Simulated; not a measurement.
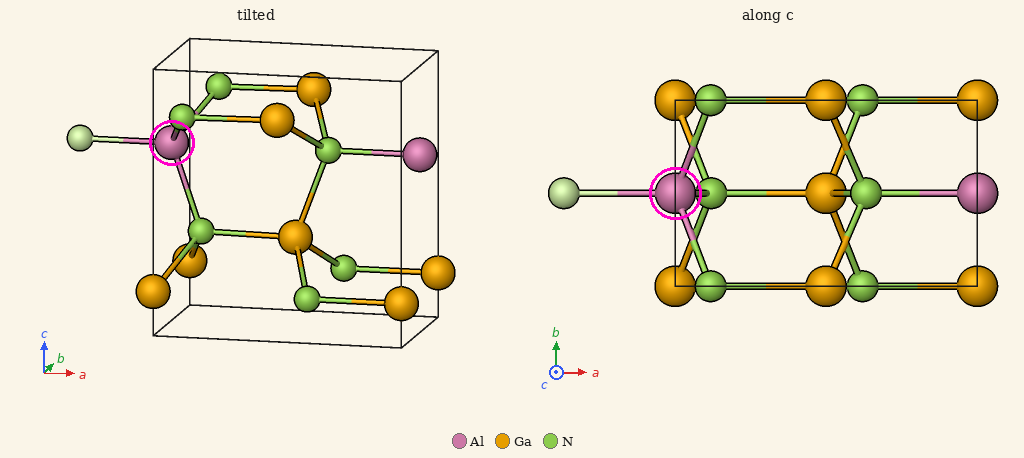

A ball-and-stick rendering, viewed slightly off an axis and along the c axis. Thin lines show the conventional unit cell, with boundary atoms drawn in all their periodic places. The neighbours of the ringed atom that lie outside the box are added in fainter colours.

Edges and angles: a = 5.14 Å, b = 3.16 Å, c = 5.48 Å, α = 90.00°, β = 90.04°, γ = 90.00°.

Q: Find the formula by counting the atoms in the cell.

A: AlGa$_{3}$N$_{4}$. The cell holds 1 Al, 3 Ga, 4 N, counting shared atoms by their share.

Q: What sits at the ringed site, and what is around it?

A: It is the only aluminium atom in the cell, bonded to four N in a tetrahedral arrangement at about 1.9 Å.

Q: State the space group and its number.

A: Pm (No. 6).

Q: Describe the coordination of Ga.

A: Four N in a tetrahedral arrangement at about 1.9 Å.

Q: In how many dimensions do the bonds extend?

A: The bonds build a three-dimensional framework.

The model was built from a structure listed in the Materials Project. The final geometry of a relaxation with DFT r2SCAN, scalar-relativistic, plane waves, PAW is shown.

A run of the r2SCAN cell relaxation behind this (8 atoms in its input) needed 2.4 min of wall time on 2 threads of Arm Neoverse V1, with a peak memory of 0.66 GiB. Launch command: `dft run input.yaml --threads 2 --pin off --max-ram 5120MiB --backend cpu --events-out ev --progress --plain --runs-dir out`. The host was shared, so the time is rough. The program was a development build.
